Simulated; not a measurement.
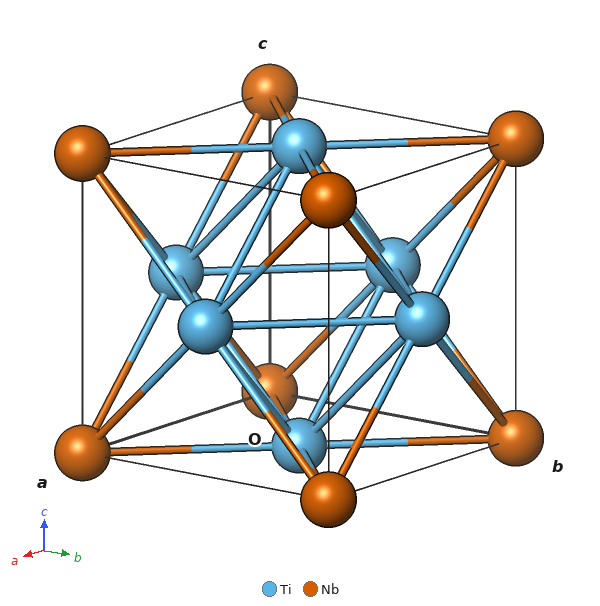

One unit cell is drawn above. Crystal: Ti3Nb, the input geometry of an electronic-structure calculation (not necessarily at equilibrium). The drawing is computed from the coordinates (standard cell, symmetry found to 0.002 Å).

```yaml
crystal:
  lattice:
    - [4.13343, 0.00000, 0.00000]
    - [0.00000, 4.13343, 0.00000]
    - [0.00000, 0.00000, 4.13343]
  atoms:
    - { symbol: Ti, position: [0.00000, 0.50000, 0.50000] }
    - { symbol: Ti, position: [0.50000, 0.00000, 0.50000] }
    - { symbol: Ti, position: [0.50000, 0.50000, 0.00000] }
    - { symbol: Nb, position: [0.00000, 0.00000, 0.00000] }
```

Question: What is its point group?

Answer: m-3m (Oh), order 48, cubic system: three fourfold axes, four threefold axes, six twofold axes, nine mirror planes, an inversion centre.

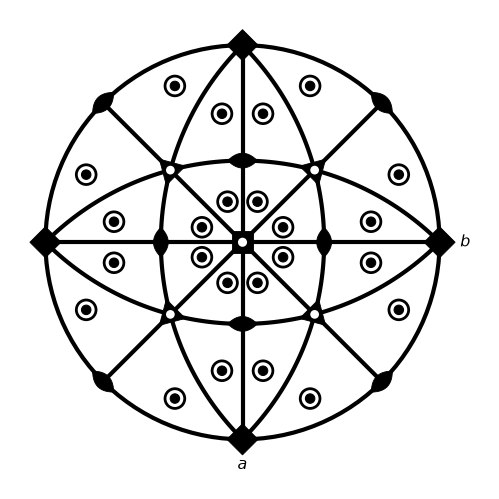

Stereographic projection: filled dots lie in the upper hemisphere, open rings in the lower; heavy lines are mirror planes (a heavy rim: a mirror in the plane of the page); lens, triangle, square and hexagon are 2-, 3-, 4- and 6-fold axes, a lens in an open square is −4, a triangle in an open hexagon −6; thin dashed diameters join the ends of axes that lie in the page; a small open circle marks inversion. The poles are one general form. The c axis points at the viewer.

Question: What does this class allow?

Answer: Class m-3m is centrosymmetric, so neither piezoelectric nor pyroelectric; it is not chiral. Its Laue class is m-3m.

Run time: the r2SCAN single point behind this (4 atoms in its input) took 8.8 s (wall time) on 2 threads (processor not recorded). The program was a development build.
